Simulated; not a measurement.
# Al: 9 runs along one coordinate

System: Al (Amm2, 4 atoms in the cell).
Method: DFT PBE+D3(BJ), scalar-relativistic, plane waves, PAW, PAW set soft_1, no spin polarisation.

The 9 runs differ only in the geometry, by a shift of atoms along one path in a fixed cell. The shift s is measured from run 5: Al2 moves along the Cartesian direction (0.00, 1.00, 0.00). The structure derives from a Materials Project entry.

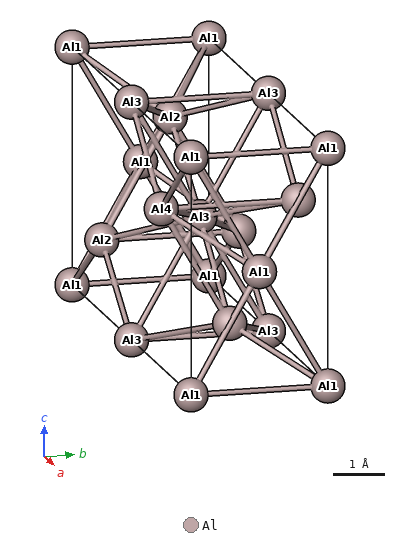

Figure 1. The structure of run 5 (ball-and-stick view of the cell 2 times as large as that of the calculation, set on its symmetry axes, seen slightly off an axis; atoms are numbered from 1 in the order of the input).

## Input of run 5
```yaml
crystal:
  lattice:
    - [2.814422265, 0.0, 0.0]
    - [-1.4072111325, 2.4373611785, 0.0]
    - [0.0, 0.0, 9.241047071]
  atoms:
    - { symbol: Al, position: [0.0, 0.0, 0.0] }
    - { symbol: Al, position: [0.304613749, 0.6092274979, 0.25] }
    - { symbol: Al, position: [0.0, 0.0, 0.5] }
    - { symbol: Al, position: [0.6666666667, 0.3333333333, 0.75] }
basis:
  ecutwfc: 420
kpoints:
  mp_grid: { grid: [18, 18, 4] }
hamiltonian:
  xc: pbe
  pseudopotentials: { kind: paw, paw: { folder: soft_1 } }
  dispersion: d3bj
scf:
  occupations: { method: gaussian, width: 0.15 }
output:
  forces: true
  stress: true
  eigenvalues: true
```

Command:
```bash
dft run input.yaml --threads 4 --pin off --max-ram 8192MiB --backend cpu --events-out ev --progress --plain --runs-dir out
```

Run 6 differs from it as follows:
```diff
-    - { symbol: Al, position: [0.304613749, 0.6092274979, 0.25] }
+    - { symbol: Al, position: [0.3620529177, 0.7241058354, 0.25] }
```

## Results, with one run withheld

| run | shift s of Al2 (Å) | free energy per atom, from the lowest run given (meV) | pressure (GPa) | force along the path (eV/Å) |
| --- | --- | --- | --- | --- |
| 1 | −0.5600 | 95.25 | 3.16 | 1.112 |
| 2 | −0.4200 | 59.43 | 2.03 | 0.924 |
| 3 | −0.2800 | 31.07 | 1.12 | 0.691 |
| 4 | −0.1400 | 11.24 | 0.48 | 0.442 |
| 5 | 0.0000 | 0.00 | 0.12 | 0.204 |
| 6 | 0.2800 | ? | ? | ? |
| 7 | 0.4200 | 6.51 | 0.32 | −0.243 |
| 8 | 0.5600 | 15.67 | 0.60 | −0.270 |
| 9 | 0.7000 | 24.69 | 0.86 | −0.237 |

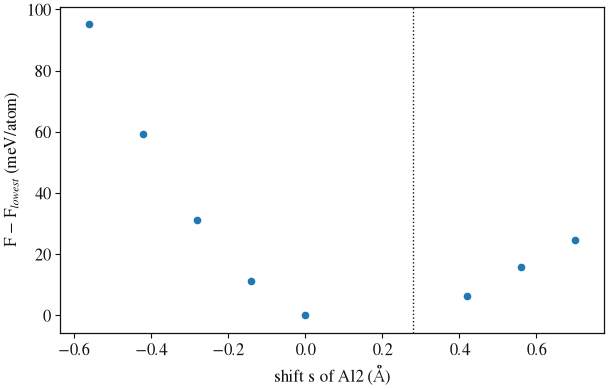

Figure 2. Free energy per atom of the runs given; the dotted line marks run 6.

Fit the runs given and predict run 6.

A cubic polynomial in the coordinate, fitted to the 8 runs given, misses them by at most 1.51 meV per atom. With x = s − 0.0350, it reads F = −0.00138 − 36.242 x + 164.31 x² − 78.744 x³ (meV per atom). At run 6 it gives −0.18 meV per atom, and the run itself gives −0.60. The slope of the fit gives a force −dF/ds of −0.120 eV/Å along the path (summed over the atoms that move), and the printed forces give −0.153 eV/Å. The fit has its minimum at s = 0.1558 Å.

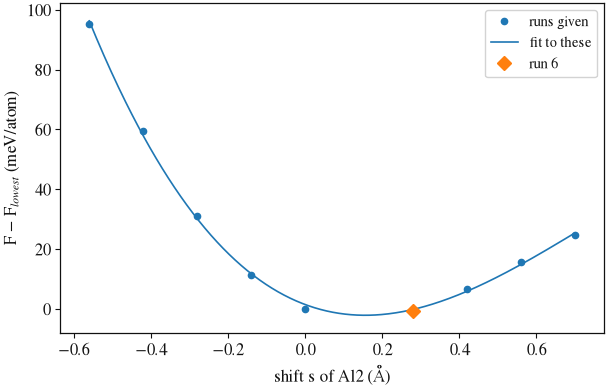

Figure 3. The fit and the withheld run.

## Output, shortened to warnings, some set-up lines, iterations and results (run 6)
```
Basis set: ecut = 420 eV, 1243 PW (Γ), exchange–correlation on 40×40×128 points (8 copies of the dense FFT grid, shifted against one another)
Symmetry: 4 space group operations
k-points: 273 of 1296 (time reversal used)
Initial density: superposition of atomic densities (chi_scale 0.1, normalization cell)
[...]
SCF iter   1: F=—  HF=-2151.482462 eV  |F-HF|=—  |Δ(HF+E_count)|=         —  Δρ=2.32e-2  dr2=3.58e-1  ethr=3.10e-3  ⟨swp⟩=6.6  Hψ=48299  notcnv=0  defer=9
SCF iter   2: F=—  HF=-2151.419075 eV  |F-HF|=—  |Δ(HF+E_count)|=   6.34e-2  Δρ=1.54e-2  dr2=1.59e-1  ethr=2.98e-3  ⟨swp⟩=1.0  Hψ=6018  notcnv=0  defer=34
SCF iter   3: F=—  HF=-2151.334442 eV  |F-HF|=—  |Δ(HF+E_count)|=   8.46e-2  Δρ=3.19e-4  dr2=6.09e-5  ethr=1.32e-3  ⟨swp⟩=1.1  Hψ=3328  notcnv=0  defer=183
SCF iter   4: F=—  HF=-2151.334109 eV  |F-HF|=—  |Δ(HF+E_count)|=   3.33e-4  Δρ=1.43e-4  dr2=1.01e-4  ethr=5.07e-7  ⟨swp⟩=2.0  Hψ=4950  notcnv=0  defer=183
SCF iter   5: F=—  HF=-2151.334100 eV  |F-HF|=—  |Δ(HF+E_count)|=   8.73e-6  Δρ=8.52e-5  dr2=7.17e-5  ethr=5.07e-7  ⟨swp⟩=1.9  Hψ=4023  notcnv=0  defer=183
SCF iter   6: F=—  HF=-2151.334117 eV  |F-HF|=—  |Δ(HF+E_count)|=   1.66e-5  Δρ=3.71e-5  dr2=6.46e-6  ethr=5.07e-7  ⟨swp⟩=1.0  Hψ=3272  notcnv=0  defer=183
SCF iter   7: F=—  HF=-2151.334116 eV  |F-HF|=—  |Δ(HF+E_count)|=   1.02e-6  Δρ=1.07e-5  dr2=4.81e-7  ethr=5.38e-8  ⟨swp⟩=1.1  Hψ=3361  notcnv=0  defer=183
SCF iter   8: F=-2151.334116 eV  HF=-2151.334116 eV  |F-HF|=4.86e-9  |Δ(HF+E_count)|=   6.80e-8  Δρ=1.17e-6  dr2=5.47e-9  ethr=8.33e-10  ⟨swp⟩=8.1  Hψ=16809  notcnv=0
SCF 1 converged in 8 iterations: F = -2151.334116 eV  dr2 = 5.47e-9
SCF converged after 8 iterations
Free energy (F): -2151.334116 eV
Harris-Foulkes:  -2151.334116 eV  (|F-HF|=4.86e-9)
Internal energy: -2151.316053 eV  (E = F + TS)
E sigma→0 (E₀):  -2151.325084 eV
Entropy (-TS):   -0.018063 eV (-4.516 meV/atom)
Fermi energy:    8.326597 eV
--- Per-component energies (eV) ---
  E_band       = 45.960942
  E_kinetic    = 92.378231
  E_local      = 44.523244  (includes V_loc(G=0)·N_el)
  E_nonlocal   = 40.491802
  E_hartree    = 0.420865
  E_xc         = -151.821804
  E_vxc        = -118.067361  (∫ρ·V_xc dr)
  E_paw        = -1877.892329  (= ΣΔE_a)
  E_vpaw       = -14.206705  (= ΣTr[D̂ρ^β])
  E_aug_tail   = -0.000011  (compensation charges beyond the density's cutoff)
  E_ewald      = -298.012848
  E_disp       = -1.403202  (pairwise vdW)
  E_smearing   = -0.018063  (= −TS)
  E_closure    = 0.000000  (closes the sum)
  Σ components = -2151.334116   (vs F -2151.334116, Δ=0.00e0)
--- Forces (eV/Å), atoms counted from 1 ---
  atom   1  Al    -0.00000000     0.06835864    -0.01856755
  atom   2  Al     0.00000000    -0.15251996    -0.00000000
  atom   3  Al     0.00000000     0.06835864     0.01856755
  atom   4  Al     0.00000000     0.01580286     0.00000000
  max |Σ_I F_I| component: 1.79e-7 eV/Å
--- Stress (GPa, compression-positive) ---
        0.059453      -0.000000       0.000000
       -0.000000      -0.235962       0.000000
        0.000000       0.000000       0.471098
  P = ⅓ Tr σ = 0.0982 GPa (0.982 kbar)
```

Cost: 9 timed runs behind this (PBE+D3(BJ) single point; inputs of 4 atoms) needed 12 to 14 s of wall time each (median 13 s), on 4 threads of Arm Neoverse N1. The hosts were shared with other jobs. The program was a development build.
